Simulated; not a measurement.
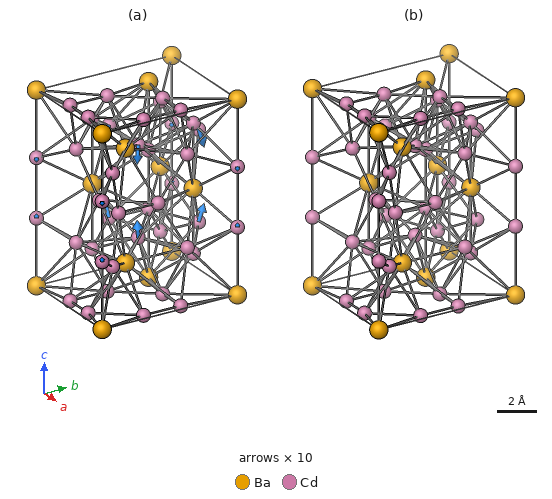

The structure of a crystal of Ba7Cd31 (built on the database_187 type) before (left) and after (right) a relaxation, at one scale. The blue arrows give the displacements (the part carried along by the change of the cell is left out), 10 times their true length.

Style: ball-and-stick. Shown: the cell of the calculation, slightly off an axis.

Case: structure listed in a database for this formula (P-6m2, No. 187).

Level of theory: DFT PBE, scalar-relativistic, plane waves, PAW.

The input:
```yaml
crystal:
  lattice:
    - [10.6624379124, 0.0, 0.0]
    - [-5.3312189562, 9.2339420984, 0.0]
    - [0.0, 0.0, 10.4448165201]
  atoms:
    - { symbol: Ba, position: [0.0, 0.0, 0.0] }
    - { symbol: Ba, position: [0.33333333, 0.66666667, 0.0] }
    - { symbol: Ba, position: [0.66817683, 0.83408841, 0.5] }
    - { symbol: Ba, position: [0.16591159, 0.83408841, 0.5] }
    - { symbol: Ba, position: [0.16591159, 0.33182317, 0.5] }
    - { symbol: Ba, position: [0.66666667, 0.33333333, 0.79275531] }
    - { symbol: Ba, position: [0.66666667, 0.33333333, 0.20724469] }
    - { symbol: Cd, position: [0.66684735, 0.0582772, 0.0] }
    - { symbol: Cd, position: [0.9417228, 0.60857015, 0.0] }
    - { symbol: Cd, position: [0.39142985, 0.33315265, 0.0] }
    - { symbol: Cd, position: [0.66684735, 0.60857015, 0.0] }
    - { symbol: Cd, position: [0.39142985, 0.0582772, 0.0] }
    - { symbol: Cd, position: [0.9417228, 0.33315265, 0.0] }
    - { symbol: Cd, position: [0.66884321, 0.8344216, 0.83259155] }
    - { symbol: Cd, position: [0.1655784, 0.8344216, 0.83259155] }
    - { symbol: Cd, position: [0.1655784, 0.33115679, 0.83259155] }
    - { symbol: Cd, position: [0.66884321, 0.8344216, 0.16740845] }
    - { symbol: Cd, position: [0.1655784, 0.8344216, 0.16740845] }
    - { symbol: Cd, position: [0.1655784, 0.33115679, 0.16740845] }
    - { symbol: Cd, position: [0.0, 0.0, 0.65450212] }
    - { symbol: Cd, position: [0.33333333, 0.66666667, 0.64926757] }
    - { symbol: Cd, position: [0.33333333, 0.66666667, 0.35073243] }
    - { symbol: Cd, position: [0.0, 0.0, 0.34549788] }
    - { symbol: Cd, position: [0.85094344, 0.14905655, 0.73889676] }
    - { symbol: Cd, position: [0.85094344, 0.70188689, 0.73889676] }
    - { symbol: Cd, position: [0.29811311, 0.14905656, 0.73889676] }
    - { symbol: Cd, position: [0.48210281, 0.96420562, 0.7366365] }
    - { symbol: Cd, position: [0.48210281, 0.51789719, 0.7366365] }
    - { symbol: Cd, position: [0.03579438, 0.51789719, 0.7366365] }
    - { symbol: Cd, position: [0.48210281, 0.51789719, 0.2633635] }
    - { symbol: Cd, position: [0.48210281, 0.96420562, 0.2633635] }
    - { symbol: Cd, position: [0.03579438, 0.51789719, 0.2633635] }
    - { symbol: Cd, position: [0.85094344, 0.70188689, 0.26110324] }
    - { symbol: Cd, position: [0.85094344, 0.14905655, 0.26110324] }
    - { symbol: Cd, position: [0.29811311, 0.14905656, 0.26110324] }
    - { symbol: Cd, position: [0.76413581, 0.23586419, 0.5] }
    - { symbol: Cd, position: [0.76413581, 0.52827162, 0.5] }
    - { symbol: Cd, position: [0.47172838, 0.23586419, 0.5] }
basis:
  ecutwfc: 420
kpoints:
  mp_grid: { grid: [6, 6, 4] }
hamiltonian:
  xc: pbe
scf:
  occupations: { method: gaussian, width: 0.1 }
output:
  forces: true
  stress: true
  eigenvalues: true
relax:
  adjacent_minimum: "off"
  f_tol: 0.01
  max_steps: 80
  cell: { stress_tol: 0.05 }
```

Command:
```bash
dft run input.yaml --threads 8 --pin off --max-ram 20480MiB --backend cpu --events-out ev --progress --plain --runs-dir out
```

**What changed between the two?**

After 4 accepted moves (5 points after the start) the energy has fallen by 3.4 meV per atom. Largest force component: 0.086 eV/Å at the start, 0.0076 eV/Å at the end. The pressure goes from 1.11 to 0.00 GPa. At 1 point the geometry stayed and the basis and grid were re-selected for the new cell (energy shift of 0.2 meV per atom at most each time). The largest moves relative to the cell, 0.11 Å, are those of Cd27, Cd28, Cd29, Cd30, Cd31 and Cd32. Cd31 goes roughly along [0 1 3]. By element the largest moves are Cd 0.11 Å, Ba 0.01 Å. The volume changes by +2.8 %, with a = b 10.662 → 10.769 Å (+1.0 %), c 10.445 → 10.527 Å (+0.8 %). Some distances before and after: Ba2–Cd27 3.888 → 4.017 Å, Cd10–Cd28 3.237 → 3.340 Å, Cd14–Cd27 3.105 → 3.170 Å, Ba1–Cd20 3.609 → 3.663 Å. The space group stays P-6m2 (No. 187). Cost: 33 min on 8 threads of Arm Neoverse V1, on a shared host, peak memory 15 GiB.
